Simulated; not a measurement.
## Single-point calculation of Zn₂SeS

- system: Zn₂SeS (Cm, 12 atoms in the cell)
- method: DFT PBEsol, scalar-relativistic, plane waves, PAW, no spin polarisation

The structure derives from a Materials Project entry. It belongs to a series of runs on one base structure; here: the crystal above the cut slid by 0.0833 of the vector 1 a1 + 1 a2 (6.727 Å). Figures and captions count atoms from 1; the log counts them from 0 in places.

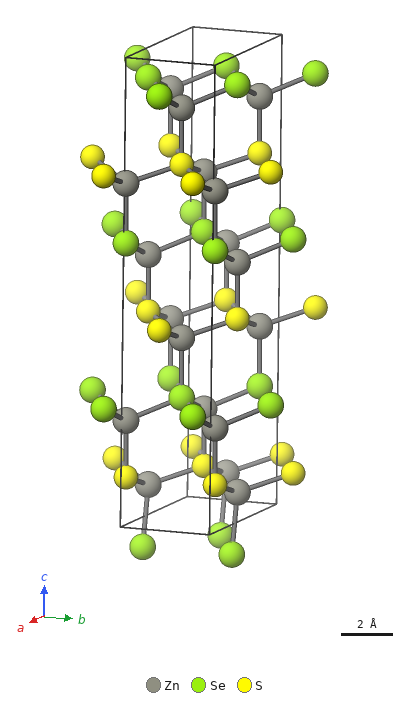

The structure as given in the input (ball-and-stick view of the cell 2 times as large as that of the calculation, set on its symmetry axes, seen slightly off an axis; bonded neighbours outside the cell are drawn too). An atom can appear more than once, as a periodic image. Near neighbours in the periodic cell (some may lie outside the picture): Zn has 1 S at 2.32 Å and 3 Se at 2.41 Å; Zn has 3 S at 2.35 Å and 1 Se at 2.44 to 2.50 Å; Se has 4 Zn at 2.41 to 2.50 Å; S has 4 Zn at 2.32 to 2.35 Å.

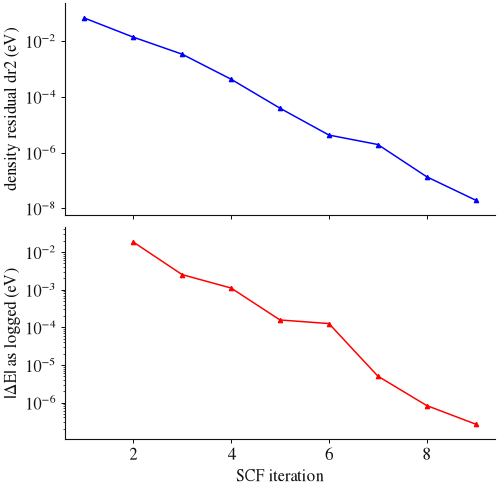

Convergence of the self-consistent field: density residual dr2 and size of the energy change against the SCF iteration. The residual falls at every step.

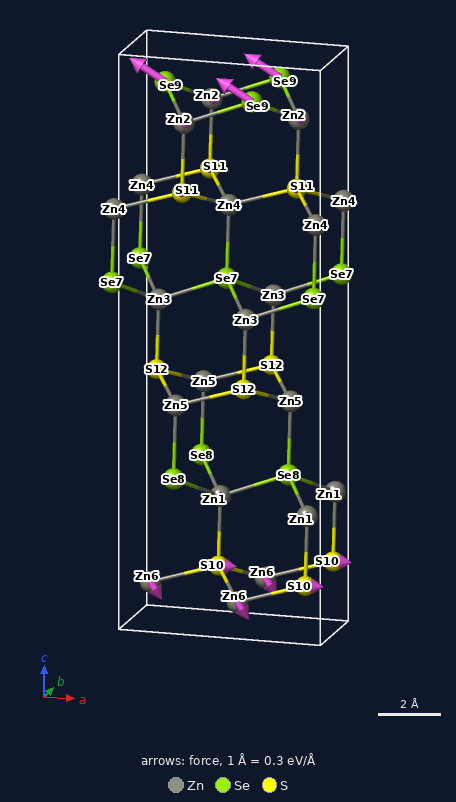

Forces on the atoms as pink arrows (ball-and-stick view of the cell 2 times as large as that of the calculation, set on its symmetry axes, seen slightly off an axis; atoms are numbered from 1 in the order of the input); the smallest are left out. The largest act on Se9 (0.42 eV/Å); Zn6 (0.21 eV/Å); S10 (0.19 eV/Å). The geometry is not a stationary point of this energy.

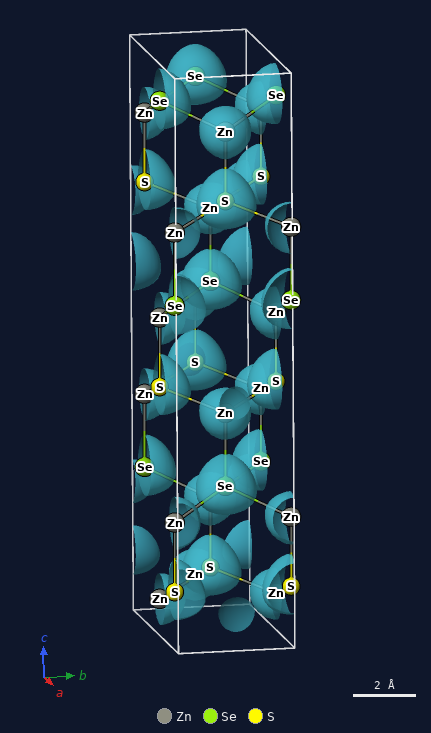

Isosurface of the valence pseudo-density at 0.6 e/Å³ (cyan), seen slightly off an axis. Sticks mark near contacts. The outline is the cell set on symmetry axes. At this value the density breaks into separate islands; it holds about 75 % of the electrons treated as valence. It is pinched off along the Zn–S (2.32 Å), Zn–Se (2.41 Å) and Zn–Se (2.50 Å) contacts. On the grid the lowest density along these lines, outside the cores, is 0.47 e/Å³ (Zn–S, 2.32 Å), 0.46 e/Å³ (Zn–Se, 2.41 Å) and 0.39 e/Å³ (Zn–Se, 2.50 Å). The fields are those of the smooth PAW valence density.

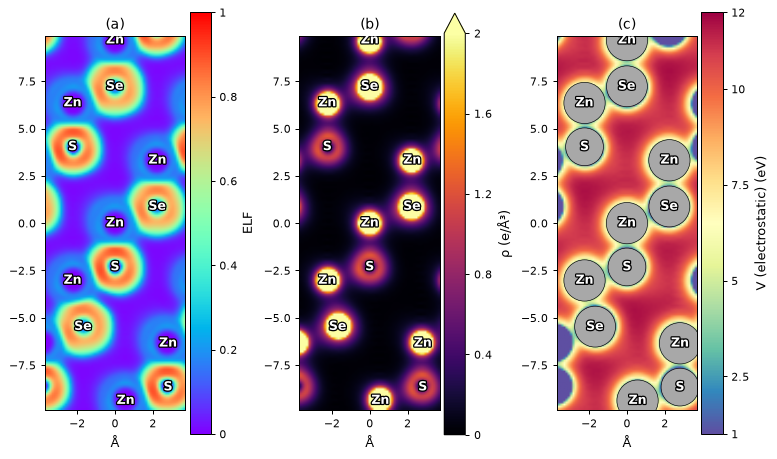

(a) electron localisation function; (b) valence pseudo-density; (c) electrostatic potential (local pseudopotential plus Hartree) felt by an electron on the (010) plane of the conventional cell. Grey discs, where drawn, cover atomic cores. Zn–S (2.32 Å): ρ is about 0.53 e/Å³ halfway; the ELF is about 0.55 at the midpoint. Zn–Se (2.41 Å): the density is about 0.5 e/Å³ at the midpoint; the ELF is about 0.60 at the midpoint. Zn–Se (2.50 Å): ρ is about 0.43 e/Å³ halfway; the ELF is about 0.60 at the midpoint. The density dies away to nearly zero in the voids. Outside the cores the potential energy rises away from the atoms and is highest about 2.4 Å from the nearest atoms; outside the discs it spans about 10 eV, and its zero is arbitrary.

The input that produced these results follows, with the program's output.

## The input
```yaml
crystal:
  lattice:
    - [-1.9419996877, -3.3636421273, 0.0]
    - [1.9419996877, -3.3636421273, 0.0]
    - [0.0, -0.5603827784, 19.0517900596]
  atoms:
    - { symbol: Zn, position: [-0.064720952, -0.064720952, 0.7769622091] }
    - { symbol: Zn, position: [0.3241457147, 0.3241457147, 0.1102955424] }
    - { symbol: Zn, position: [0.6297123813, 0.6297123813, 0.4436288757] }
    - { symbol: Zn, position: [0.9775653319, 0.9775653319, 0.2693237466] }
    - { symbol: Zn, position: [0.2831319986, 0.2831319986, 0.6026570799] }
    - { symbol: Zn, position: [0.5886986652, 0.5886986652, 0.9359904132] }
    - { symbol: Se, position: [0.9668965268, 0.9668965268, 0.3974006387] }
    - { symbol: Se, position: [0.2724631935, 0.2724631935, 0.7307339721] }
    - { symbol: Se, position: [0.6613298601, 0.6613298601, 0.0640673054] }
    - { symbol: S, position: [0.9251539166, 0.9251539166, 0.8985124056] }
    - { symbol: S, position: [0.3140205833, 0.3140205833, 0.231845739] }
    - { symbol: S, position: [0.6195872499, 0.6195872499, 0.5651790723] }
basis:
  ecutwfc: 420
kpoints:
  mp_grid: { grid: [8, 8, 2] }
hamiltonian:
  xc: pbesol
scf:
  occupations: { method: gaussian, width: 0.05 }
output:
  forces: true
  stress: true
  eigenvalues: true
  write_density: true
  write_potential: true
  elf: true
  volumetric_format: npy
```

Command:
```bash
dft run input.yaml --threads 2 --pin off --max-ram 5120MiB --backend cpu --events-out ev --progress --plain --runs-dir out
```

## Log
```
Engine: dft, x86_64-unknown-linux-gnu
Pseudopotentials: kind: paw
Pseudopotential: Zn, paw, valence charge 12, recommended cutoff 420 eV (normal), Zn.paw
Pseudopotential: Se, paw, valence charge 16, recommended cutoff 420 eV (normal), Se.paw
Pseudopotential: S, paw, valence charge 6, recommended cutoff 420 eV (normal), S.paw
Functional definition: PBEsol
  exchange = pbesol_x
  correlation = pbesol_c
Crystal: 12 atoms, lattice volume = 248.900 Å³
Basis set: ecut = 420 eV, 4927 PW (Γ), exchange–correlation on 54×54×256 points (8 copies of the dense FFT grid, shifted against one another)
Bands: 83, of which v1, the nominal top of the filled ones, is band 69 counted from 1 (68 counted from 0)
Symmetry: 2 space group operations
Space group: Cm (ITA 8), of the structure as read, at distance tolerance 6.3e-5 Å
k-points: 42 of 128 (time reversal used)
Non-local potential: Zn, projectors of the file, l = 0: 2, l = 1: 2, l = 2: 3, l = 3: 1
Non-local potential: Se, projectors of the file, l = 0: 2, l = 1: 2, l = 2: 3, l = 3: 1
Non-local potential: S, projectors of the file, l = 0: 2, l = 1: 2, l = 2: 2
PAW form: soft (Blöchl's): semilocal exchange-correlation on the pseudo side does not see the compensation charge
PAW frozen core: Zn, regenerated for the run's functional, and the local potential with it (the file was generated under x = pbe(κ = 0.804, μ = 0.2195149727645171), c = pbe(β = 0.06672455060314922))
PAW frozen core: Se, regenerated for the run's functional, and the local potential with it (the file was generated under x = pbe(κ = 0.804, μ = 0.2195149727645171), c = pbe(β = 0.06672455060314922))
PAW frozen core: S, regenerated for the run's functional, and the local potential with it (the file was generated under x = pbe(κ = 0.804, μ = 0.2195149727645171), c = pbe(β = 0.06672455060314922))
PAW one-centre angular grid: Zn, 590 points (default); XC on 64 Gauss nodes
PAW one-centre angular grid: Se, 590 points (default); XC on 64 Gauss nodes
PAW one-centre angular grid: S, 110 points (default); XC on 64 Gauss nodes
Initial density: superposition of atomic densities (neutral atoms: chi_scale 0, normalization atom), corrected by the library's trained network
Initial wavefunctions: pseudopotential atomic-orbital guess
Functional: x = pbesol(κ = 0.804, μ = 0.12345679012345678), c = pbesol(β = 0.046)
SCF iter   1: F=—  HF=-38621.466719 eV  |F-HF|=—  |Δ(HF+E_count)|=         —  Δρ=4.83e-3  dr2=6.63e-2  ethr=1.77e-3  ⟨swp⟩=7.9  Hψ=15112  notcnv=0  defer=22
preconditioner: auto → Resta (q_TF=auto, 2.473 Å⁻¹)  ε∞=6.2  [insulator: Δε(μ)=1.354 eV  Ē_g=10.725 eV  σ=0.050 eV  W_gap=1.00  n_scr=70 (ndim 8)  ℏωp=24.5 eV  f_vac=0.063  D(μ)=0.00/eV (n_scr^D=0)  ε∞_Penn≈6.2]
SCF iter   2: F=—  HF=-38621.448157 eV  |F-HF|=—  |Δ(HF+E_count)|=   1.86e-2  Δρ=1.74e-3  dr2=1.37e-2  ethr=4.81e-5  ⟨swp⟩=2.0  Hψ=6124  notcnv=0  defer=147
SCF iter   3: F=—  HF=-38621.445635 eV  |F-HF|=—  |Δ(HF+E_count)|=   2.52e-3  Δρ=1.35e-3  dr2=3.35e-3  ethr=9.96e-6  ⟨swp⟩=2.0  Hψ=5412  notcnv=0  defer=147
SCF iter   4: F=—  HF=-38621.444528 eV  |F-HF|=—  |Δ(HF+E_count)|=   1.11e-3  Δρ=3.84e-4  dr2=4.24e-4  ethr=2.43e-6  ⟨swp⟩=2.0  Hψ=5101  notcnv=0  defer=147
SCF iter   5: F=—  HF=-38621.444685 eV  |F-HF|=—  |Δ(HF+E_count)|=   1.57e-4  Δρ=1.06e-4  dr2=3.88e-5  ethr=3.07e-7  ⟨swp⟩=2.9  Hψ=5381  notcnv=0  defer=147
SCF iter   6: F=—  HF=-38621.444811 eV  |F-HF|=—  |Δ(HF+E_count)|=   1.26e-4  Δρ=4.39e-5  dr2=4.23e-6  ethr=2.82e-8  ⟨swp⟩=2.0  Hψ=5686  notcnv=0  defer=147
SCF iter   7: F=—  HF=-38621.444816 eV  |F-HF|=—  |Δ(HF+E_count)|=   5.04e-6  Δρ=3.61e-5  dr2=1.94e-6  ethr=3.06e-9  ⟨swp⟩=2.0  Hψ=6099  notcnv=0  defer=147
SCF iter   8: F=—  HF=-38621.444816 eV  |F-HF|=—  |Δ(HF+E_count)|=   8.30e-7  Δρ=8.25e-6  dr2=1.35e-7  ethr=1.41e-9  ⟨swp⟩=2.0  Hψ=5217  notcnv=0  defer=147
SCF iter   9: F=-38621.444816 eV  HF=-38621.444816 eV  |F-HF|=1.29e-8  |Δ(HF+E_count)|=   2.66e-7  Δρ=3.10e-6  dr2=1.96e-8  ethr=7.25e-11  ⟨swp⟩=14.5  Hψ=27789  notcnv=0
SCF 1 converged in 9 iterations: F = -38621.444816 eV  dr2 = 1.96e-8
  greatest PAW one-centre occupation: 1.000 electrons in one spin orbital (limit 2), on the Se atom at site 7 (counted from 0), in its partial waves of l = 2
SCF converged after 9 iterations
Free energy (F): -38621.444816 eV
Harris-Foulkes:  -38621.444816 eV  (|F-HF|=1.29e-8)
Internal energy: -38621.444816 eV  (E = F + TS)
E sigma→0 (E₀):  -38621.444816 eV
Fermi energy:    7.393614 eV
--- Per-component energies (eV) ---
  E_band       = -1118.228398
  E_kinetic    = 1466.676247
  E_local      = -19831.903849  (includes V_loc(G=0)·N_el)
  E_nonlocal   = 1999.388227
  E_hartree    = 8929.112049
  E_xc         = -1413.637303
  E_vxc        = -873.166819  (∫ρ·V_xc dr)
  E_paw        = -18101.279616  (= ΣΔE_a)
  E_vpaw       = -1737.457582  (= ΣTr[D̂ρ^β])
  E_aug_tail   = -0.003826  (compensation charges beyond the density's cutoff)
  E_ewald      = -11677.792074
  E_core_change = 7.995329  (= ΣΔE_core)
  E_smearing   = -0.000000  (= −TS)
  E_closure    = -0.000000  (closes the sum)
  Σ components = -38621.444816   (vs F -38621.444816, Δ=0.00e0)
--- Forces (eV/Å), atoms counted from 1 ---
  atom   1  Zn    -0.00000000    -0.02685121    -0.01421243
  atom   2  Zn    -0.00000000    -0.05859566     0.03711527
  atom   3  Zn    -0.00000000    -0.00129258    -0.01291223
  atom   4  Zn    -0.00000000    -0.01164376    -0.02033436
  atom   5  Zn    -0.00000000    -0.00252871    -0.02004741
  atom   6  Zn    -0.00000000    -0.11837411     0.17072962
  atom   7  Se     0.00000000     0.00416330     0.01320214
  atom   8  Se     0.00000000    -0.01336180     0.01041736
  atom   9  Se     0.00000000     0.36704405    -0.20875187
  atom  10  S      0.00000000    -0.18521874    -0.00309479
  atom  11  S      0.00000000     0.04767752     0.02841664
  atom  12  S      0.00000000    -0.00101539     0.01946236
  max |Σ_I F_I| component: 9.70e-6 eV/Å
--- Stress (GPa, compression-positive) ---
       -0.191685      -0.000000       0.000000
       -0.000000       0.040091       0.790123
        0.000000       0.790123      -0.114869
  P = ⅓ Tr σ = -0.0888 GPa (-0.888 kbar)
--- Band table (eV; the first three rows and the last of 42) ---
  k-point 0: bands = ["-40.2179", "-40.2139", "-40.2127", "-40.2048", "-40.2044", "-40.1669", "-40.1624", "-40.1622", "-40.1536", "-40.1536", "-40.1363", "-40.1358", "-40.1269", "-40.1131", "-40.1089", "-6.8573", "-6.6665", "-6.6323", "-6.2154", "-6.1794", "-5.9281", "-0.1468", "-0.1458", "-0.0955", "-0.0953", "-0.0823", "-0.0546", "-0.0468", "-0.0445", "-0.0138", "0.0841", "0.0856", "0.1154", "0.1321", "0.1364", "0.1364", "0.1626", "0.1705", "0.3041", "0.3093", "0.3487", "0.3489", "0.3988", "0.3992", "0.4395", "0.4420", "0.4919", "0.4921", "0.5105", "0.5227", "0.5943", "1.0714", "2.3773", "2.4126", "4.6285", "4.6651", "5.4538", "5.4590", "5.5507", "5.5563", "5.6028", "5.6053", "6.4311", "6.4879", "6.4887", "6.5322", "6.5647", "6.6791", "6.7052", "8.0820", "9.0961", "9.1848", "9.4447", "9.7039", "9.7278", "12.3613", "12.3914", "12.4928", "12.5101", "12.5775", "12.7419", "12.8511", "12.8529"]
  k-point 1: bands = ["-40.2179", "-40.2139", "-40.2127", "-40.2048", "-40.2044", "-40.1669", "-40.1624", "-40.1622", "-40.1536", "-40.1536", "-40.1363", "-40.1358", "-40.1269", "-40.1131", "-40.1089", "-6.8272", "-6.7744", "-6.4541", "-6.4135", "-6.0318", "-5.9780", "-0.1467", "-0.1458", "-0.0955", "-0.0955", "-0.0820", "-0.0535", "-0.0467", "-0.0443", "-0.0109", "0.0523", "0.0846", "0.0856", "0.1363", "0.1364", "0.1626", "0.1647", "0.2652", "0.3040", "0.3377", "0.3487", "0.3489", "0.3960", "0.3987", "0.4020", "0.4395", "0.4423", "0.4920", "0.4922", "0.5105", "0.5234", "1.5156", "1.5603", "3.3198", "3.6117", "5.4506", "5.4696", "5.5147", "5.5230", "5.6196", "5.6214", "5.7878", "5.8473", "6.4380", "6.4499", "6.5955", "6.6131", "6.6494", "6.6521", "8.5526", "8.6453", "9.2885", "9.4944", "9.5266", "9.8470", "12.3564", "12.4306", "12.4517", "12.5909", "12.5943", "12.6812", "12.8027", "12.9390"]
  k-point 2: bands = ["-40.2179", "-40.2140", "-40.2127", "-40.2048", "-40.2044", "-40.1669", "-40.1624", "-40.1622", "-40.1536", "-40.1535", "-40.1363", "-40.1358", "-40.1268", "-40.1131", "-40.1089", "-6.7558", "-6.5740", "-6.5372", "-6.1440", "-6.1047", "-5.8700", "-0.1513", "-0.1212", "-0.1026", "-0.0708", "-0.0640", "-0.0552", "-0.0310", "-0.0206", "0.0043", "0.0843", "0.1062", "0.1258", "0.1357", "0.1500", "0.1582", "0.1686", "0.1879", "0.3031", "0.3077", "0.3480", "0.3513", "0.3897", "0.3988", "0.4329", "0.4440", "0.4815", "0.4941", "0.5043", "0.5226", "0.6261", "1.2207", "2.4244", "2.4671", "4.2751", "4.4180", "4.7126", "4.8697", "5.1802", "5.2557", "5.2943", "5.4365", "5.5324", "5.7661", "5.9219", "6.2211", "6.3277", "6.4565", "6.5077", "8.9662", "9.6912", "9.8165", "10.2224", "10.3839", "10.5154", "11.5404", "12.1603", "12.2422", "12.4064", "12.5447", "12.7345", "12.8477", "12.8834"]
  k-point 41: bands = ["-40.2177", "-40.2139", "-40.2128", "-40.2048", "-40.2040", "-40.1667", "-40.1624", "-40.1623", "-40.1536", "-40.1531", "-40.1361", "-40.1359", "-40.1265", "-40.1132", "-40.1087", "-5.9568", "-5.8993", "-5.8479", "-5.7291", "-5.6697", "-5.6078", "-0.1175", "-0.0705", "-0.0300", "0.0097", "0.0546", "0.0581", "0.0961", "0.1057", "0.1090", "0.2195", "0.2275", "0.2549", "0.2695", "0.2767", "0.2981", "0.3003", "0.3478", "0.3680", "0.3825", "0.4252", "0.4319", "0.4770", "0.5122", "0.5292", "0.5497", "0.5498", "0.5905", "0.5979", "0.6051", "0.6462", "1.1743", "1.2737", "1.5797", "1.7818", "1.8391", "2.0363", "3.7543", "3.9933", "4.0482", "4.1731", "4.2265", "4.4083", "4.5055", "5.1457", "5.2034", "5.2806", "5.5746", "5.6198", "9.3959", "9.6193", "9.7974", "9.8242", "10.1955", "10.4419", "10.6109", "10.7215", "11.9265", "12.5320", "12.5914", "12.8182", "13.2883", "13.3373"]
```

## Key numbers

```tsv
quantity	value
outcome	converged
space group (tolerance 0.01 Å)	Cm (8)
electrons treated	138
free energy	−38621.4448 eV
Fermi energy	7.394 eV
gap on the k-point mesh	1.38 eV
pressure	−0.09 GPa
largest force (length of the vector)	0.422 eV/Å
hardware	2 threads of AMD EPYC (Zen 3), 24 GiB of memory available, shared host
wall time	49 s (CPU time 97 s)
peak memory	0.98 GiB
```
